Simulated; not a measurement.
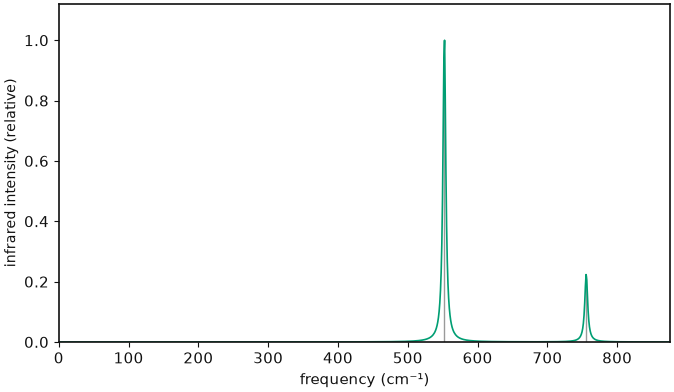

The plot gives the computed infrared spectrum of the zone-centre phonons for WN₂, space group P6_3/mmc (No. 194). Lines are broadened by Lorentzians of 5 cm⁻¹ full width; the spectrum is scaled to its strongest line. These are zero-field (TO) frequencies; inactive modes don't show.

Structure:
```xyz
6
Lattice="2.9015 0.0000 0.0000 -1.4508 2.5128 0.0000 0.0000 0.0000 7.7396" Properties=species:S:1:pos:R:3 pbc="T T T"
W     0.0000    1.6752    5.8047
W     1.4508    0.8376    1.9349
N     0.0000    0.0000    7.0420
N     0.0000    0.0000    0.6976
N     0.0000    0.0000    3.1722
N     0.0000    0.0000    4.5674
```

Calculation: perturbation theory at the zone centre of a relaxed insulator, optical modes (intensities summed over a level), dielectric tensors and Born charges, a negative frequency is imaginary, spin-unpolarised plane waves. Level: PBEsol.

periodic directions 3; potentials PAW; wave cutoff 420 eV; k mesh 9×9×4.

Question: Which are the strongest infrared lines?

Answer: The strongest infrared line is at 552.4 cm⁻¹, followed by 755.6 (22 % of it).

Limits of the calculation: response not fully shown to be converged on the k mesh.

The computed values:

```csv
frequency (cm⁻¹),degeneracy,infrared ((debye/Å)²/amu)
122.8,2,0
267.7,1,0
506.2,2,0
552.4,2,1.09
631.6,2,0
664.0,2,0
718.8,1,0
755.6,1,0.242
1122.8,1,0
1136.6,1,0
```

Timing: the PBEsol phonon run behind this took 98 s on 4 threads of Arm Neoverse V1, with a peak memory of 0.96 GiB. The command was `dft run input.yaml --threads 4 --pin off --max-ram 5529MiB --backend cpu --events-out ev --progress --plain --runs-dir out`. The host was shared, and the program was a development build.
